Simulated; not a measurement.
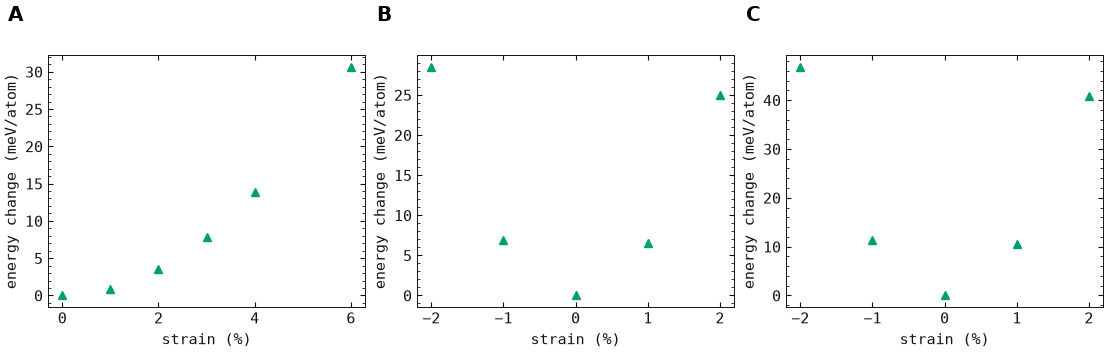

Each panel shows the energy change against strain for one of these solids: MoP₄, C2/c (No. 15), 15.9 Å³/atom, strain kind isotropic; Ru, P6_3/mmc (No. 194), 13.3 Å³/atom, strain kind shear ca; W₃N₄, Pm-3m (No. 221), 10.4 Å³/atom, strain kind isotropic.

Method: energy, stress and cell of a relaxed crystal along a series of strains, atoms and what the cell freedom names relaxed within the symmetry; stress is positive in compression; plane waves with PAW datasets, Γ-centred k mesh; energies extrapolated to zero smearing. Level: PBEsol, no spin polarisation.

### Which panel belongs to which solid?

A is Ru (energy change from 0.00 meV/atom to 30.67 meV/atom); B is MoP₄ (energy change from 0.00 meV/atom to 28.51 meV/atom); C is W₃N₄ (energy change from 0.00 meV/atom to 46.83 meV/atom).

For Ru, limits of the calculation: given cell holds a small stress on this mesh.

Time and hardware: 16 timed runs behind this (inputs of 2 to 10 atoms) took 2.3 s to 2.3 min of wall time each (median 44 s), on 1 to 2 threads of various Arm Neoverse and Intel Xeon processors. The hosts were shared, and the program was a development build.
